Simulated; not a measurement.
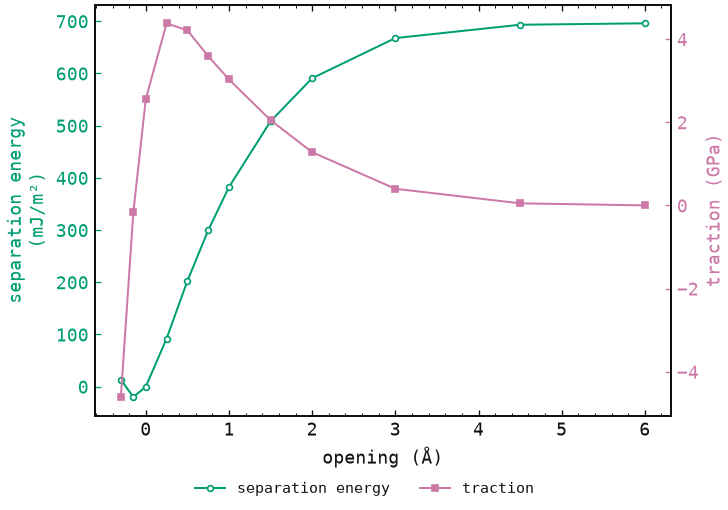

Plotted: separation energy and traction against opening for Sn, space group Immm (No. 71).

The given structure:
```yaml
crystal:
  lattice:
    - [-1.72654, 1.77555, -2.33834]
    - [-1.72654, -1.77555, 2.33834]
    - [0.00000, 10.65328, 4.67668]
  atoms:
    - { symbol: Sn, position: [0.00000, 0.00000, 0.87500] }
    - { symbol: Sn, position: [0.25000, 0.75000, 0.12500] }
    - { symbol: Sn, position: [0.50000, 0.50000, 0.37500] }
    - { symbol: Sn, position: [0.75000, 0.25000, 0.62500] }
```

How it was computed, with an electronic-structure code: rigid opening of a crystal across a plane by lengthening cell vector c along the normal, one cut a cell, unrelaxed, by plane-wave density functional theory with PAW datasets, free energies less that of the undisturbed cell; scalar-relativistic. Level: r2SCAN, no spin polarisation.

wave cutoff 500 eV; k mesh 16×16×4; occupations Gaussian; smearing width 0.15 eV; k shift (0, 0, 0) (mesh steps); start as given; height of the cut 0 (fraction of cell vector c).

**What work of separation does the curve reach?**

The energy levels off at about 696 mJ/m², the work of separating the two rigid halves, or 348 mJ/m² for each new face on average.

**Is the starting structure at a minimum along this coordinate?**

No: the energy falls towards negative values, so the start isn't a stationary minimum along this path.

Keep in mind: reference crystal is not relaxed.

The computed values:

| opening (Å) | separation energy (mJ/m²) | traction (GPa) |
| --- | --- | --- |
| −0.30 | 13.6 | −4.61 |
| −0.15 | −19.9 | −0.17 |
| 0.00 | 0.0 | 2.56 |
| 0.25 | 92.2 | 4.38 |
| 0.50 | 202.5 | 4.21 |
| 0.75 | 299.5 | 3.59 |
| 1.00 | 382.3 | 3.03 |
| 1.50 | 508.4 | 2.05 |
| 2.00 | 590.8 | 1.28 |
| 3.00 | 667.7 | 0.40 |
| 4.50 | 693.2 | 0.05 |
| 6.00 | 696.0 | 0.00 |

Timing: 12 of the runs behind this (r2SCAN single point; inputs of 4 atoms) took 61 s to 2.3 min of wall time each (median 78 s), on 2 threads of Arm Neoverse V2 or Intel Xeon at 2.5 GHz (Skylake/Cascade Lake). Launch command: `dft run input.yaml --threads 2 --pin off --max-ram 5120MiB --backend cpu --events-out ev --progress --plain --runs-dir out`. The hosts were shared with other jobs. The program was a development build.
